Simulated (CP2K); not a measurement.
## Electronic structure of AlAs in real space

```xyz
8
Lattice="4.0028 2.3110 -3.2683 0.0000 4.6220 3.2683 4.0028 -2.3110 3.2683" Properties=species:S:1:pos:R:3 pbc="T T T"
As    2.0014    3.4665    2.4512
As    4.0028    0.0000    2.4512
As    4.0028    2.3110   -0.8171
As    6.0042    3.4665    2.4512
Al    0.0000    0.0000    0.0000
Al    2.0014    1.1555    3.2683
Al    2.0014    3.4665    0.0000
Al    4.0028    0.0000    0.0000
```

Space group F-43m; computed pressure about 4 GPa in this cell.

Theory: CP2K 2026.2, Kohn-Sham DFT of a periodic cell, BLYP, GTH-BLYP with SR-DZVP basis.

The density is the valence pseudo-density of a pseudopotential calculation; it isn't the true density close to the nuclei.

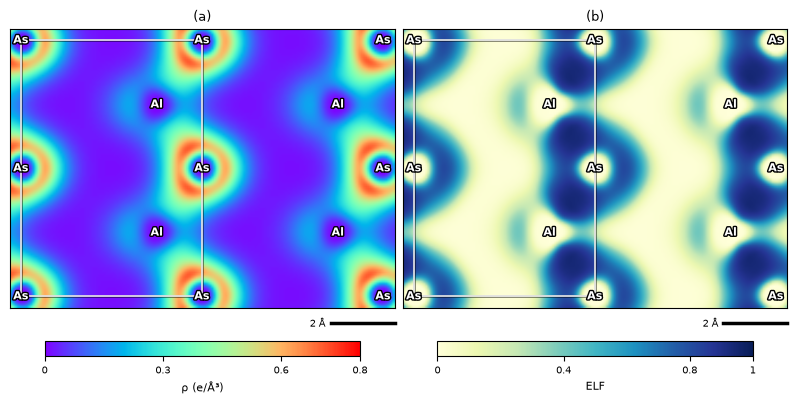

Figure 1. (a) valence electron density; (b) ELF on the (110) plane of the conventional cell.

Q: What do the fields say about this system?

A: Atoms in the plane: As and Al.
Al–As (2.45 Å): the density is about 0.47 e/Å³ at the midpoint; the ELF peaks at about 0.95 between the atoms; localised, covalent bonding.
Between the atoms the lowest density in this plane is 0.01 e/Å³.

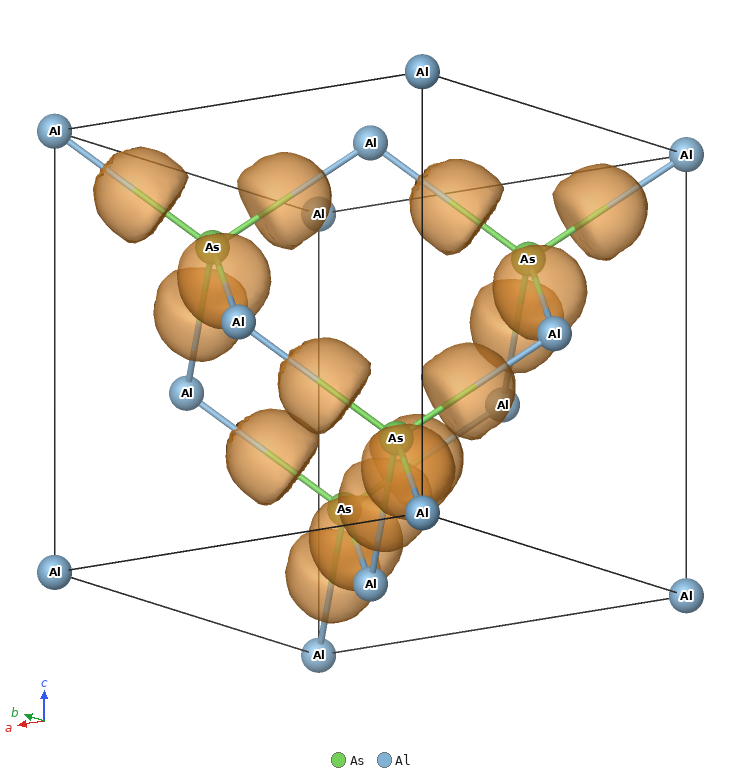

Figure 2. Isosurface of the ELF at 0.85 (orange), seen at an oblique angle. Only the valence region is drawn (cores and ρ < 0.01 e/Å³ removed). Sticks mark near contacts.

Q: Identify the bonds, lone pairs and shells in this picture.

A: The ELF exceeds this value in 16 regions between bonded Al–As atoms (shared pairs), counted in one cell of 8 atoms. Regions shared between cells count once.

Q: Does the calculation give a band gap?

A: It is gapped, with a Kohn–Sham gap of 1.9 eV on the k-point mesh (the band edges may lie off the mesh, which would make the gap smaller).

The CP2K run behind this (2 atoms in its input) took 5.5 s on 4 threads of Arm Neoverse V2. Command: `OMP_NUM_THREADS=4 cp2k.psmp -i alas_charges.inp -o alas_charges.out`. The host was shared with other jobs.
